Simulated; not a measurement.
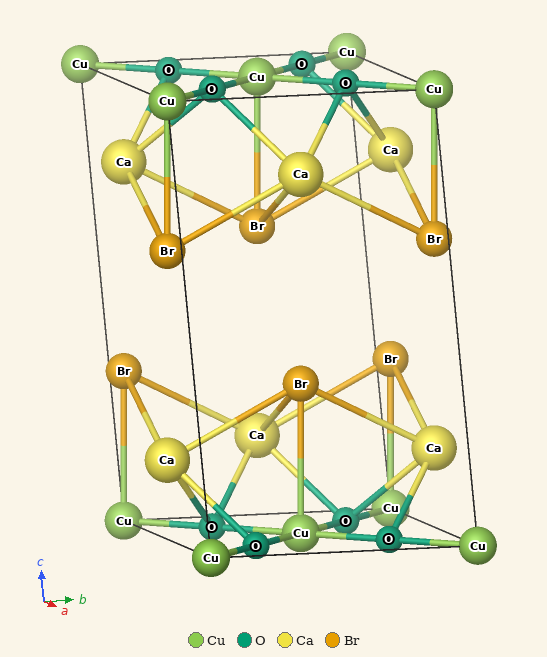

Figure: ball-and-stick view slightly off an axis. The parallelepiped is the cell (the run's own, in a reduced setting).

```xyz
14
Lattice="-3.8647 3.8647 0.0000 3.8647 3.8647 0.0000 1.9324 -1.9324 -8.6091" Properties=species:S:1:pos:R:3 pbc="T T T"
Cu    0.0000    0.0000    0.0000
Cu    0.0000    3.8647    0.0000
O     0.0000    1.9324    0.0000
O     0.0000    5.7971    0.0000
O    -1.9324    3.8647    0.0000
O     1.9324    3.8647    0.0000
Ca    1.9324    5.7971   -1.5548
Ca    1.9324    1.9324   -1.5548
Ca    0.0000    0.0000   -7.0543
Ca    0.0000    3.8647   -7.0543
Br   -1.9324    1.9324   -5.6700
Br    1.9324    1.9324   -5.6700
Br    3.8647    3.8647   -2.9392
Br    0.0000    3.8647   -2.9392
```

Method: DFT, PAW plane waves, PBE+U; plane-wave cutoff 420 eV, k-points about 0.33 Å⁻¹ apart, Fermi-Dirac smearing of 0.1 eV, U_eff = 3.75 eV on Cu d, collinear spins.

### What magnetic order and moments does the run give?

In the lowest state found: antiferromagnetic (within this cell). Site moments: 1 Cu +0.5 μB and 1 Cu −0.5 μB. The net spin moment of the whole cell is 0.0 μB.

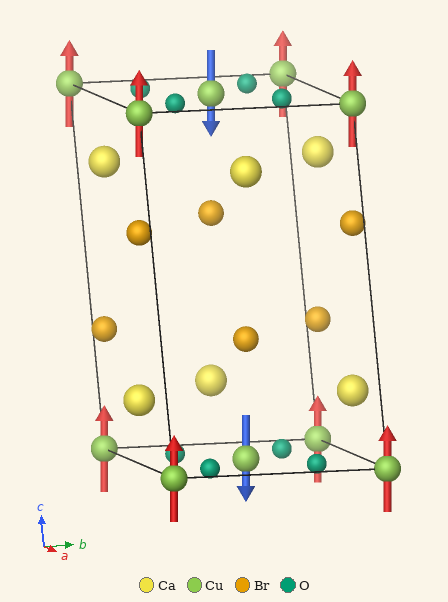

Arrows are the site magnetic moments above 0.25 μB (those induced on non-metal atoms are left out); longer means larger, and red and blue are up and down (without spin-orbit coupling the axis itself is arbitrary).

What is drawn is a structure as deposited in the Crystallography Open Database, scaled to 99.2 % of the listed volume; it hasn't been relaxed. It went into a calculation with the program.

Cost: the run behind this (14 atoms in its input) took 3.6 min of wall time on 2 threads (processor not recorded). The program was a development build.
